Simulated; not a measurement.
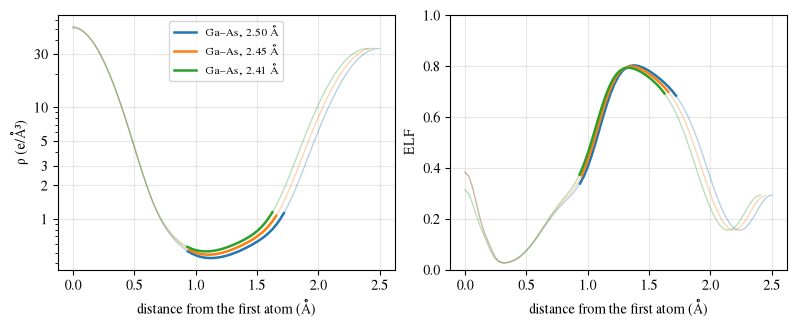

Figure 1: GaAs. Valence electron density and ELF along straight lines between neighbouring atoms. Thin, pale parts lie inside the atomic spheres.

Space group Cmm2; changed on purpose from its base cell (atom 5 (As) moved +0.080 A along Cartesian [0 0 1]); not relaxed (largest force 0.9 eV/Å).

Theory: DFT r2SCAN, scalar-relativistic, plane waves, PAW.

In a PAW calculation such maps are meaningful between the atoms, not at the nuclei.

```xyz
16
Lattice="5.6664 5.6664 0.0000 5.6664 -5.6664 0.0000 0.0000 0.0000 -5.6664" Properties=species:S:1:pos:R:3 pbc="T T T"
Ga    1.4166   -1.4166    0.0000
Ga    7.0830   -1.4166    0.0000
Ga    4.2498    1.4166    0.0000
Ga    4.2498   -4.2498    0.0000
Ga    4.2498    4.2498   -2.8332
Ga    4.2498   -1.4166   -2.8332
Ga    1.4166    1.4166   -2.8332
Ga    7.0830    1.4166   -2.8332
As    0.0000    0.0000   -4.1698
As    5.6664    0.0000   -4.1698
As    2.8332    2.8332   -4.2498
As    2.8332   -2.8332   -4.2498
As    2.8332    0.0000   -1.4166
As    8.4996    0.0000   -1.4166
As    5.6664    2.8332   -1.4166
As    5.6664   -2.8332   -1.4166
```

Q: What can be read from the curves?

A: Ga–As (2.50 Å): ρ is about 0.47 e/Å³ halfway; the ELF peaks at about 0.80 between the atoms; localised, covalent bonding.
Ga–As (2.45 Å): ρ is about 0.5 e/Å³ halfway; the ELF peaks at about 0.80 between the atoms (a shared electron pair).
Ga–As (2.41 Å): ρ is about 0.54 e/Å³ halfway; the ELF peaks at about 0.80 between the atoms; a covalent bond.

Run time: the r2SCAN single point behind this (8 atoms in its input) took 3.6 min of wall time on one thread of Arm Neoverse V1, with a peak memory of 1 GiB. Command: `dft run input.yaml --threads 1 --pin off --max-ram 2560MiB --backend cpu --events-out ev --progress --plain --runs-dir out`. The host was shared, and the program was a development build.
